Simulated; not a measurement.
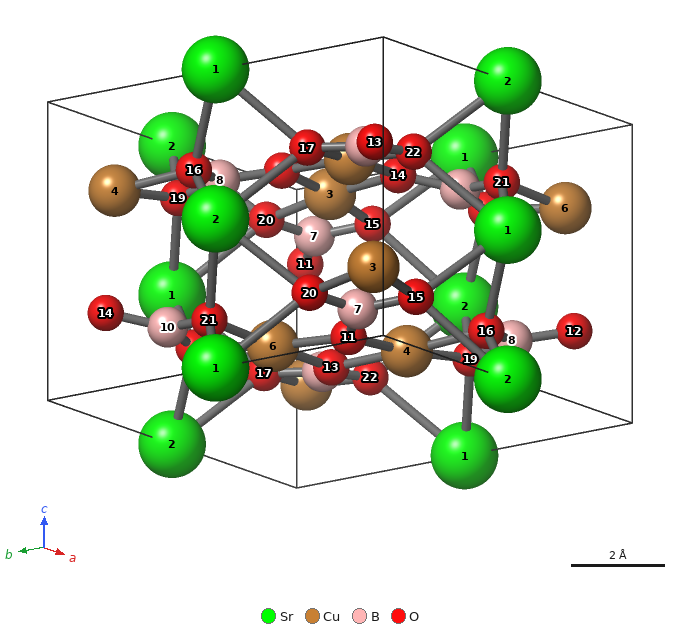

*The input geometry (ball-and-stick view of the cell 2 times as large as that of the calculation, set on its symmetry axes, seen at an oblique angle; atoms are numbered from 1 in the order of the input).*

SrCu₂B₂O₆: single-point calculation (part 1 of 2)

The run: single-point calculation of SrCu₂B₂O₆ (I-42m, 22 atoms in the cell). Method and program: DFT PBE+U, scalar-relativistic, plane waves, PAW, Ueff = 4 eV on Cu d, spin-polarised.

The structure derives from an entry of the Crystallography Open Database. Figures and captions count atoms from 1; the log counts them from 0 in places.

**Log**
```
Sr: projections on atomic orbitals take those of the free atom [Ar 3d10] 4s2 4p6 5s2, of charge +0.00 (hamiltonian.pseudopotentials.projection_atoms); the dataset's partial waves leave at most 2.8e-6 of an orbital's norm unspanned inside its sphere
Cu: projections on atomic orbitals take those of the free atom [Ne] 3s2 3p6 3d10 4s1, of charge +0.00 (hamiltonian.pseudopotentials.projection_atoms); the dataset's partial waves leave at most 2.0e-6 of an orbital's norm unspanned inside its sphere
B: projections on atomic orbitals take those of the free atom [He] 2s2 2p1, of charge +0.00 (hamiltonian.pseudopotentials.projection_atoms); the dataset's partial waves leave at most 3.0e-9 of an orbital's norm unspanned inside its sphere
O: projections on atomic orbitals take those of the free atom [He] 2s2 2p4, of charge +0.00 (hamiltonian.pseudopotentials.projection_atoms); the dataset's partial waves leave at most 1.9e-8 of an orbital's norm unspanned inside its sphere
Engine: dft, x86_64-unknown-linux-gnu
Pseudopotentials: kind: paw
Pseudopotential: Sr, paw, valence charge 10, recommended cutoff 420 eV (normal), Sr.paw
Pseudopotential: Cu, paw, valence charge 19, recommended cutoff 420 eV (normal), Cu.paw
Pseudopotential: B, paw, valence charge 3, recommended cutoff 420 eV (normal), B.paw
Pseudopotential: O, paw, valence charge 6, recommended cutoff 420 eV (normal), O.paw
Functional definition: PBE
  parameter kappa = 0.804
  parameter beta = 0.06672455060314922
  exchange = pbe_x(kappa = kappa, mu = beta*pi^2/3)
  correlation = pbe_c(beta = beta)
Crystal: 22 atoms, lattice volume = 268.682 Å³
Basis set: ecut = 420 eV, 5207 PW (Γ), exchange–correlation on 96×96×96 points (8 copies of the dense FFT grid, shifted against one another)
Bands: 114, of which v1, the nominal top of the filled ones, is band 90 counted from 1 (89 counted from 0)
Symmetry: 8 space group operations
Space group: I-42m (ITA 121), of the structure as read, at distance tolerance 6.5e-5 Å
Magnetic group: BNS 121.327 (UNI 987), of the structure as read, at distance tolerance 6.5e-5 Å
k-points: 13 of 64 (time reversal used)
Non-local potential: Sr, projectors of the file, l = 0: 3, l = 1: 2, l = 2: 2
Non-local potential: Cu, projectors of the file, l = 0: 3, l = 1: 2, l = 2: 3, l = 3: 1
Non-local potential: B, projectors of the file, l = 0: 2, l = 1: 2, l = 2: 1
Non-local potential: O, projectors of the file, l = 0: 2, l = 1: 2, l = 2: 1
PAW form: soft (Blöchl's): semilocal exchange-correlation on the pseudo side does not see the compensation charge
PAW one-centre angular grid: Sr, 110 points (default); XC on 64 Gauss nodes
PAW one-centre angular grid: Cu, 590 points (default); XC on 64 Gauss nodes
PAW one-centre angular grid: B, 110 points (default); XC on 64 Gauss nodes
PAW one-centre angular grid: O, 110 points (default); XC on 64 Gauss nodes
Initial density: read from a saved state, or passed on in memory by an earlier SCF of this step, an earlier step, the calling program or the single point that the run made first
Stability of the state it starts from, as read at its close in the collinear treatment: not read negative (Ritz values of 1 − χ₀K, real part plus size of imaginary part, from 0.81 to 1.1, by its mixing steps under the symmetry group of the SCF that read it); its run was given moments
Starting moments: Σ|m| = 4 μB on 4 of 22 sites; this step starts from the density that it was given
Initial wavefunctions: pseudopotential atomic-orbital guess
Functional: x = pbe(κ = 0.804, μ = 0.2195149727645171), c = pbe(β = 0.06672455060314922)
iter 1 solved again at ethr=1.07e-6 eV; its pass at ethr=3.10e-3 eV (dr2=1.92e-3 eV) is discarded
SCF iter   1: F=—  HF=-41031.316161 eV  |F-HF|=—  |Δ(HF+E_count)|=         —  Δρ=8.15e-6 (↑7.42e-6 ↓8.15e-6)  dr2=1.75e-7  dr2_m=1.31e-8  M=4.000 μB ∫|m|=4.333 μB  β_m=0.30  ethr=1.07e-6  ⟨swp⟩=3.7  Hψ=22054  notcnv=0
eigensolver tolerance schedule: the retry pair's looser diagonalisation over-reported the residual by 10963.83 of it (diagonalisation noise at an unbounded share of the residual, at the tolerance the schedule requests for it); recorded, not acted on — ethr = c·dr2/N_el stays at c = 1.0e-1
preconditioner: auto → Resta (q_TF=auto, 2.552 Å⁻¹)  ε∞=4.7  [insulator: Δε(μ)=0.975 eV  Ē_g=14.099 eV  σ=0.050 eV  W_gap=1.00  n_scr=70 (ndim 8)  ℏωp=27.2 eV  f_vac=0.123  D(μ)=0.00/eV (n_scr^D=0)  ε∞_Penn≈4.7]
spin=Collinear: Resta preconditioning applied to the charge; magnetization (m = ρ↑ − ρ↓) channel mixes plain (no charge-response kernel on spin).
SCF iter   2: F=—  HF=-41031.316133 eV  |F-HF|=—  |Δ(HF+E_count)|=   2.71e-5  Δρ=5.86e-6 (↑4.87e-6 ↓5.86e-6)  dr2=1.11e-7  dr2_m=4.15e-9  M=4.000 μB ∫|m|=4.333 μB  β_m=0.48  ethr=9.72e-11  ⟨swp⟩=4.0  Hψ=8517  notcnv=0
SCF iter   3: F=-41031.316134 eV  HF=-41031.316134 eV  |F-HF|=2.57e-8  |Δ(HF+E_count)|=   1.15e-7  Δρ=2.53e-6 (↑2.52e-6 ↓2.53e-6)  dr2=2.02e-8  dr2_m=2.46e-10  M=4.000 μB ∫|m|=4.333 μB  ethr=5.56e-11  ⟨swp⟩=7.0  Hψ=10567  notcnv=0
SCF 1 converged in 3 iterations: F = -41031.316134 eV  dr2 = 2.02e-8
  greatest PAW one-centre occupation: 1.000 electrons in one spin orbital (limit 2), on the Cu atom at site 4 (counted from 0), in its partial waves of l = 0
SCF converged after 3 iterations
Magnetization: 4.0000 μB (92.0000 up, 88.0000 down)
Absolute magnetization: 4.2791 μB (∫|ρ↑−ρ↓|, with the PAW one-centre terms)
Spin contamination: 0.0043 ħ² per cell (⟨S²⟩ above its minimum at these occupations)
Per-site moments (μB) at R_I (Å): [(0.0037808124013868198, 1.0696399683757727), (0.0037808124013867525, 1.0696399683757727), (0.629752413195543, 0.796444625962257), (0.6297524131955429, 0.7964446259622567), (0.6297524131955429, 0.796444625962257), (0.6297524131955433, 0.7964446259622567), (0.0004844839564048208, 0.5658866737073476), (0.0004844839564047124, 0.565886673707347), (0.0004844839564047701, 0.5658866737073474), (0.0004844839564048148, 0.565886673707347), (0.09305965397622222, 0.5658866737073476), (0.093059653976222, 0.565886673707347), (0.09305965397622223, 0.5658866737073474), (0.09305965397622215, 0.565886673707347), (0.08457945390304593, 0.5674743577328152), (0.08457945390304604, 0.5674743577328155), (0.08457945390304597, 0.5674743577328153), (0.08457945390304612, 0.5674743577328155), (0.08457945390304616, 0.5674743577328155), (0.08457945390304593, 0.5674743577328152), (0.08457945390304605, 0.5674743577328155), (0.084579453903046, 0.5674743577328153)]
Free energy (F): -41031.316134 eV
Harris-Foulkes:  -41031.316134 eV  (|F-HF|=2.57e-8)
Internal energy: -41031.316134 eV  (E = F + TS)
E sigma→0 (E₀):  -41031.316134 eV
Fermi energy:    7.305371 eV
--- Per-component energies (eV) ---
  E_band       = -2547.847030
  E_kinetic    = 3993.509512
  E_local      = -30685.849696  (includes V_loc(G=0)·N_el)
  E_nonlocal   = 2592.188067
  E_hartree    = 13000.993007
  E_xc         = -1714.728807
  E_vxc        = -2062.619649  (∫ρ·V_xc dr)
  E_hubbard    = 2.410479  (on-site DFT+U / exact-exchange correction)
  E_vhub       = -70.008234  (the Hubbard potential's part of the band-sum identity)
  E_paw        = -14250.198341  (= ΣΔE_a)
  E_vpaw       = -2317.085078  (= ΣTr[D̂ρ^β])
  E_aug_tail   = 0.031406  (compensation charges beyond the density's cutoff)
  E_ewald      = -13969.671760
  E_smearing   = -0.000000  (= −TS)
  E_closure    = -0.000000  (closes the sum)
  Σ components = -41031.316134   (vs F -41031.316134, Δ=0.00e0)
--- Forces (eV/Å), atoms counted from 1 ---
  atom   1  Sr    -0.00000000    -0.00000000     0.00000000
  atom   2  Sr    -0.00000000     0.00000000     0.00000000
  atom   3  Cu    -0.12748622    -0.12748622    -0.03280553
  atom   4  Cu    -0.12748622     0.12748622     0.03280553
  atom   5  Cu     0.12748622     0.12748622    -0.03280553
  atom   6  Cu     0.12748622    -0.12748622     0.03280553
  atom   7  B      0.34099584     0.34099584    -0.04290880
  atom   8  B      0.34099584    -0.34099584     0.04290880
  atom   9  B     -0.34099584    -0.34099584    -0.04290880
  atom  10  B     -0.34099584     0.34099584     0.04290880
  atom  11  O     -0.23687738    -0.23687738     0.00184862
  atom  12  O     -0.23687738     0.23687738    -0.00184862
  atom  13  O      0.23687738     0.23687738     0.00184862
  atom  14  O      0.23687738    -0.23687738    -0.00184862
  atom  15  O      0.33651972    -0.34149278     0.00764372
  atom  16  O     -0.34149278    -0.33651972    -0.00764372
  atom  17  O     -0.33651972     0.34149278     0.00764372
  atom  18  O      0.34149278     0.33651972    -0.00764372
  atom  19  O      0.33651972     0.34149278    -0.00764372
  atom  20  O     -0.34149278     0.33651972     0.00764372
  atom  21  O     -0.33651972    -0.34149278    -0.00764372
  atom  22  O      0.34149278    -0.33651972     0.00764372
  max |Σ_I F_I| component: 1.67e-16 eV/Å
--- Stress (GPa, compression-positive) ---
        5.819071      -0.000000      -0.000000
       -0.000000       5.819071      -0.000000
       -0.000000      -0.000000       2.811604
  P = ⅓ Tr σ = 4.8166 GPa (48.166 kbar)
--- Band table (eV; the first three rows and the last of 26) ---
  k-point 0 ↑: bands = ["-105.7870", "-105.7870", "-105.7866", "-105.7866", "-63.5438", "-63.5436", "-63.5374", "-63.5374", "-63.4880", "-63.4880", "-63.4873", "-63.4872", "-62.4071", "-62.4066", "-62.4064", "-62.4064", "-26.5649", "-26.4547", "-13.4239", "-13.0152", "-13.0141", "-13.0141", "-12.2252", "-12.0370", "-11.9286", "-11.9286", "-11.7689", "-11.6205", "-11.6205", "-11.1763", "-8.7783", "-8.4964", "-8.4964", "-8.3176", "-8.3176", "-8.1789", "-1.5366", "-1.0321", "-0.4786", "-0.4786", "-0.2169", "-0.1428", "-0.0139", "-0.0139", "0.4108", "0.6210", "0.8917", "0.8917", "1.0174", "1.1022", "1.1475", "1.1475", "1.9374", "2.0023", "2.0887", "2.0887", "2.2565", "2.2758", "2.2758", "2.4345", "2.4894", "2.4894", "2.4894", "2.5397", "2.6744", "2.8270", "3.0984", "3.1425", "3.1425", "3.2261", "3.2261", "3.6340", "3.6455", "3.6455", "3.8775", "3.9278", "4.0380", "4.2019", "4.2472", "4.4175", "4.5194", "4.5424", "4.5424", "4.9433", "4.9433", "5.1774", "5.1774", "5.3302", "5.7898", "6.0002", "6.0002", "6.7774", "9.7970", "11.5944", "12.1091", "12.3786", "13.1166", "13.1166", "13.3129", "13.4751", "13.7596", "13.7596", "13.8959", "14.4762", "14.4859", "14.4859", "14.5851", "14.5851", "14.8325", "15.5417", "15.5774", "15.5800", "15.6370", "15.6370"]
  k-point 1 ↑: bands = ["-105.7870", "-105.7870", "-105.7866", "-105.7866", "-63.5438", "-63.5436", "-63.5374", "-63.5374", "-63.4880", "-63.4880", "-63.4873", "-63.4872", "-62.4071", "-62.4066", "-62.4064", "-62.4064", "-26.5649", "-26.4547", "-13.3805", "-13.0958", "-13.0410", "-13.0398", "-12.1770", "-12.1132", "-11.9744", "-11.8999", "-11.6283", "-11.6104", "-11.5046", "-11.2222", "-8.8353", "-8.4968", "-8.4940", "-8.3990", "-8.3180", "-8.1784", "-1.5067", "-1.1546", "-0.6226", "-0.5763", "-0.1013", "-0.0133", "-0.0032", "0.1855", "0.4889", "0.7327", "0.8682", "0.9563", "1.0484", "1.0826", "1.2075", "1.2522", "1.8318", "1.9794", "2.0245", "2.1128", "2.1520", "2.2333", "2.3136", "2.3566", "2.3961", "2.5660", "2.6165", "2.7119", "2.7282", "2.8461", "2.9049", "3.0916", "3.1347", "3.1370", "3.2231", "3.4767", "3.6245", "3.7928", "3.9418", "4.0752", "4.1100", "4.1505", "4.2056", "4.2299", "4.2771", "4.4226", "4.5219", "4.9422", "4.9745", "5.1371", "5.2019", "5.2602", "5.8541", "5.9219", "6.3279", "6.6484", "10.1661", "11.6487", "12.0998", "12.2029", "12.9998", "13.0173", "13.1355", "13.3817", "13.4778", "13.8412", "13.9241", "14.2817", "14.3463", "14.5869", "14.8217", "15.0622", "15.2468", "15.3658", "15.5592", "15.6289", "15.6661", "15.6881"]
```

The run behind this (22 atoms in its input, 3 SCF iterations) took 29 s of wall time on 8 threads of Intel Xeon at 2.5 GHz (Skylake/Cascade Lake), with a peak memory of 1.8 GiB. The command was `dft run input.yaml --threads 8 --pin off --max-ram 22528MiB --backend cpu --events-out ev --progress --plain --runs-dir out`. The host was shared, and the program was a development build.
